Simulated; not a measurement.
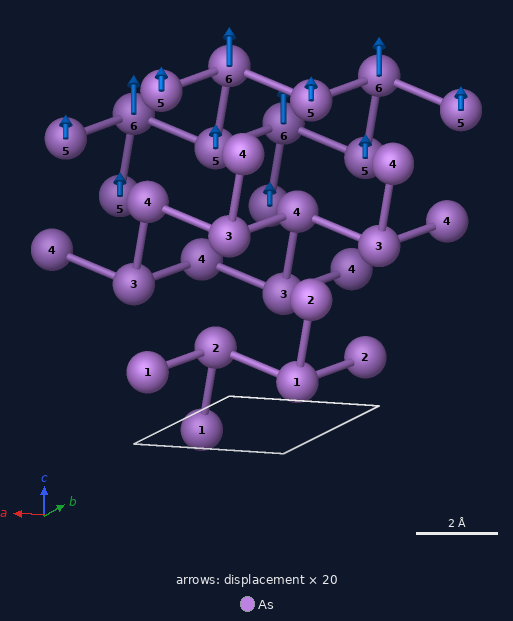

This is a constrained relaxation of a slab of composition As (cut from the R-3m phase). The starting structure is drawn; blue arrows show the displacements, magnified 20 times.

A ball-and-stick model of the cell of the calculation, outlined in the plane, without the vacuum, seen from a free direction.

Case: clean slab, lower half held. The slab is the (0 0 1) face of As. 3 atoms are held fixed.

Theory: DFT PBE+D3(BJ), scalar-relativistic, plane waves, PAW. Settings: plane-wave cutoff 420 eV; k-point mesh 9 × 9 × 1; occupations gaussian; smearing width 0.1 eV; no spin polarisation; dipole correction; atoms relaxed in a fixed cell; force threshold 0.03 eV/Å; at most 70 steps.

> What did the optimiser do to the structure, and how much energy did it gain?

After 2 accepted moves (3 points after the start) the energy has fallen by 3.2 meV per cell of the calculation. The largest force component left free by the constraints goes from 0.21 to 0.0048 eV/Å. 1 step only repeated the SCF at the same geometry. As6 moves most: 0.053 Å along the normal (+c). The lattice vectors keep their values. Some distances before and after: As5–As6 2.535 → 2.546 Å. The run took 35 s on 1 thread of Intel(R) Xeon(R) 6975P-C (Granite Rapids), on a shared host, peak memory 0.59 GiB.
